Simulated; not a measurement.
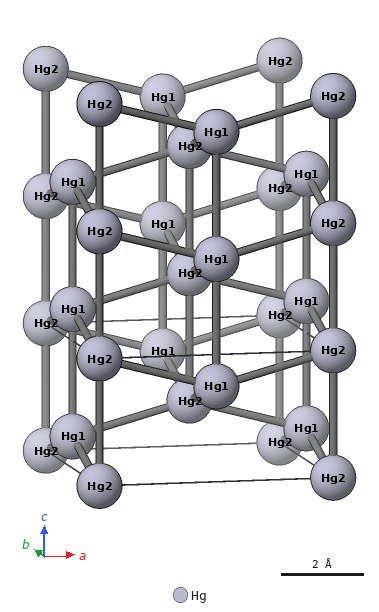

Reference structure: a symmetric starting cell of Hg. Style: ball-and-stick. Shown: the conventional cell (2 times the calculation's cell), repeated 1 × 1 × 3 with one cell outlined, slightly off an axis. Lengths and directions refer to the drawn axes.

Computed with DFT PBEsol, scalar-relativistic, plane waves, PAW. (plane-wave cutoff 420 eV; k-point mesh 16 × 16 × 16; occupations gaussian; smearing width 0.1 eV; no spin polarisation)

The variant: The cell is strained by +2.9 % along c and −6.1 % across it (volume −9.3 %), the atoms keeping their fractional coordinates. No relaxation follows. The starting cell wasn't computed here and needn't be at equilibrium, so the pressure needn't be due to the change alone.

Input
```yaml
crystal:
  lattice:
    - [-2.7509512448, 2.7509512448, 1.6181093974]
    - [2.7509512448, -2.7509512448, 1.6181093974]
    - [2.7509512448, 2.7509512448, -1.6181093974]
  atoms:
    - { symbol: Hg, position: [0.75, 0.25, 0.5] }
    - { symbol: Hg, position: [0.0, 0.0, 0.0] }
basis:
  ecutwfc: 420
kpoints:
  mp_grid: { grid: [16, 16, 16] }
hamiltonian:
  xc: pbesol
scf:
  occupations: { method: gaussian, width: 0.1 }
output:
  forces: true
  stress: true
  eigenvalues: true
```

**What does the calculation give for the changed structure?**

Near-neighbour distances before and after: Hg–Hg 3.033 → 2.867 Å, Hg–Hg 3.145 → 3.236 Å. The space group stays I4_1/amd (No. 141). The pressure is 1.5 GPa (not all of it need come from the change, since the unchanged cell can be under pressure at this level too). The principal stresses (compression positive) are −0.7 GPa along c and 2.7 GPa across it. All forces vanish by symmetry.

Drawn alike, the variant:

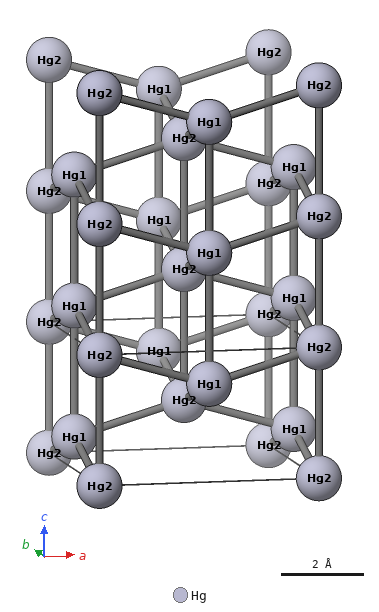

The PBEsol single point behind this (2 atoms in its input) took 12 s of wall time on one thread (processor not recorded). The program was a development build.
